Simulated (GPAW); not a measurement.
## Electronic structure of ScS in real space

```
Sc S
1.0
     5.16600    0.00000    0.00000
     0.00000    5.16600    0.00000
     0.00000    0.00000    5.16600
Sc S
4 4
Direct
  0.50000 0.00000 0.00000
  0.00000 0.50000 0.00000
  0.00000 0.00000 0.50000
  0.50000 0.50000 0.50000
  0.00000 0.00000 0.00000
  0.50000 0.50000 0.00000
  0.50000 0.00000 0.50000
  0.00000 0.50000 0.50000
```

Space group Fm-3m; computed pressure about 6 GPa in this cell.

Level of theory: GPAW, Kohn-Sham DFT of a periodic cell, RPBE, GPAW PAW data sets (gpaw-data 1.2.1).

Core electrons are frozen (PAW), and the valence fields are smoothed inside the atomic spheres.

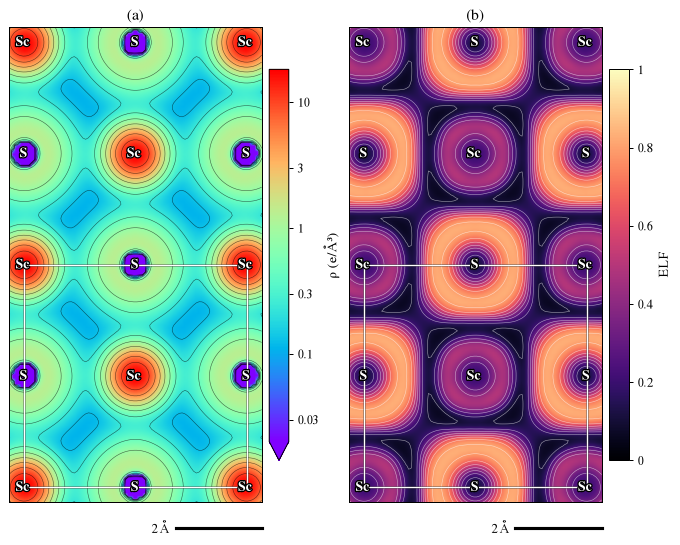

Figure 1. (a) valence electron density; (b) electron localisation function on the (100) plane of the conventional cell.

Question: Describe what can be read from this map.

Answer: Atoms in the plane: Sc and S.
Sc–S (2.58 Å): the density is about 0.31 e/Å³ at the midpoint; the ELF peaks at about 0.80 in the valence shell of S, 0.9 Å from its nucleus, and is about 0.30 at the midpoint.
Between the atoms the lowest density in this plane is 0.11 e/Å³.
The features right at Sc lie inside the PAW spheres, where the map follows smoothed inner orbitals and isn't to be read closely.

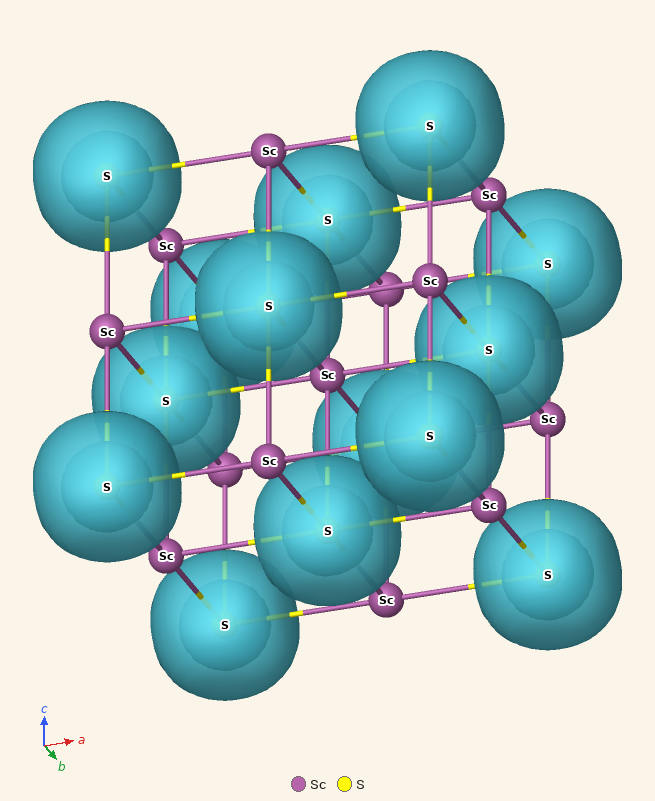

Figure 2. Isosurface of the electron localisation function at 0.75 (cyan), seen at an oblique angle. Core shells and regions of very low density are left out. Sticks mark near contacts.

Question: Where are the electrons localised?

Answer: The surface consists of four regions wrapped around S (the valence shell of each), counted in one cell of 8 atoms. Any copies at cell faces, edges or corners count once.

The GPAW run behind this (2 atoms in its input) took 5.1 s on one thread of Arm Neoverse V1. The host was shared, so the time is rough.
